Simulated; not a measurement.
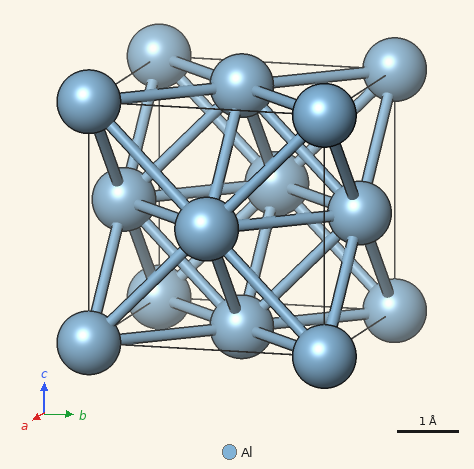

Structure drawing (ball-and-stick), viewed slightly off an axis. Lines trace the edges of the conventional unit cell.

Al, face-centred cubic (Cu type), space group Fm-3m (No. 225), a = 4.041 Å, b = 4.041 Å, c = 4.041 Å, α = 90.00°, β = 90.00°, γ = 90.00°. The structure was taken from a measured structure from the Crystallography Open Database. Earlier steps of the study may have refined or changed the cell and positions. It was run through an electronic-structure code as a DFT input.

This one geometry was computed with an electronic-structure code (DFT, plane waves, PAW) at three levels of theory: LDA, PBE and r2SCAN.

**Which level gives the highest pressure at this volume, and what does that say about its equilibrium volume?**

Highest: PBE (0.0 GPa), which points to the largest equilibrium volume. Lowest, with the smallest volume: LDA (-3.2 GPa) and r2SCAN (-3.1 GPa). Levels within 0.5 GPa of each other can't be told apart.

**How does the band gap change with the level of theory?**

All levels give a metal.

**Collect the results in a table.**

| level | cutoff (eV) | k-mesh of the run's cell | gap (eV) | pressure (GPa) |
| --- | --- | --- | --- | --- |
| LDA | 420 | 18×18×18 | metal | -3.2 |
| PBE | 420 | 18×18×18 | metal | 0.0 |
| r2SCAN | 500 | 18×18×18 | metal | -3.1 |

Gaps are taken on the k-mesh, the band path or extra points of each run.

Wall times: LDA single point, 12 s; PBE single point, 13 s; r2SCAN single point, 18 s. They ran on one thread of Intel Xeon Platinum 8259CL (Skylake/Cascade Lake). Launch command: `dft run input.yaml --threads 1 --pin off --max-ram 2560MiB --backend cpu --events-out ev --progress --plain --runs-dir out`. The times give a sense of scale, and aren't a controlled comparison. The hosts were shared, and the program was a development build.
